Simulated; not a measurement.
CH$_{4}$Si$_{7}$: geometry relaxation (part 5 of 5)

CH$_{4}$Si$_{7}$ (slab, 24 atoms in the cell); DFT PBE, scalar-relativistic, plane waves, PAW, no spin polarisation; cutoff 420 eV, 4×7×1 k-mesh, Gaussian smearing of 0.05 eV. The structure derives from an entry of the Crystallography Open Database. The input holds or restrains some coordinates.

Geometry of the input (Å; fractional positions):
```
7.7353  0.0000  0.0000
0.0000  3.8676  0.0000
0.0000  0.0000  28.4148
H  0.5000  0.6854  0.2991
H  0.5000  0.3146  0.2991
H  0.0000  0.3146  0.2991
H  0.0000  0.6854  0.2991
Si 0.5000  0.0000  0.3294
Si 0.0000  0.0000  0.3294
Si 0.7500  0.0000  0.3775
Si 0.2500  0.0000  0.3775
Si 0.7500  0.5000  0.4257
Si 0.2500  0.5000  0.4257
Si -0.0004  0.5000  0.4762
Si 0.5002  0.5000  0.4714
Si 0.0029  0.0000  0.5261
Si 0.4911  0.0000  0.5179
Si 0.2625  0.0000  0.5727
Si 0.7380  0.0000  0.5704
Si 0.3118  0.5000  0.6211
Si 0.5953  0.5000  0.5957
C  0.4535  0.0000  0.6985
C  0.3384  -0.2727  0.6985
H  0.5883  -0.0414  0.7073
H  0.4105  0.2588  0.7073
H  0.3815  -0.5314  0.7073
H  0.2037  -0.2312  0.7073
```

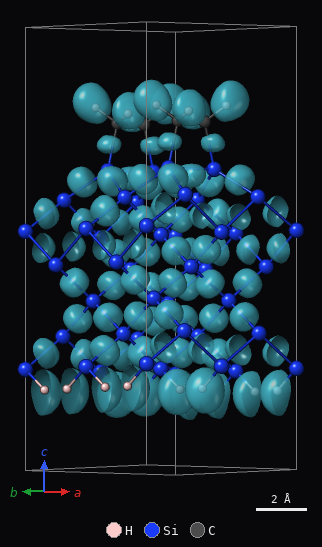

Fig. 1: Isosurface of the electron localisation function at 0.85 (cyan), seen at an oblique angle. Core shells and regions of very low density are left out. Sticks mark near contacts. Counts are for one cell; the picture repeats the cell along the surface. Along the contacts the grid gives the following. C–H (1.10 Å): the ELF climbs to about 1 towards the hydrogen, as it does in any bond to H (a covalent bond by its length). Si–H (1.49 Å): the ELF climbs to about 1 towards the hydrogen (a covalent bond by its length).

Results in brief

- outcome: converged under the restraints of the input
- electrons treated: 72
- free energy: −9528.7549 eV
- vacuum level above the Fermi level, top face: 3.63 eV
- vacuum level above the Fermi level, bottom face: 4.36 eV
- Fermi energy: −0.177 eV
- gap on the k-point mesh: 1.22 eV
- final volume: 850.10 Å³
- vacuum level above the Fermi level (upper face): 3.63 eV
- largest force (length of the vector) at the end, held atoms and coordinates included: 0.436 eV/Å
- hardware: 4 threads of Arm Neoverse V2, 24 GiB of memory available, shared host
- wall time: 12 min (CPU time 48 min)
- peak memory: 1.9 GiB

The program warns: the exchange-correlation potential is rough where the density is thin.
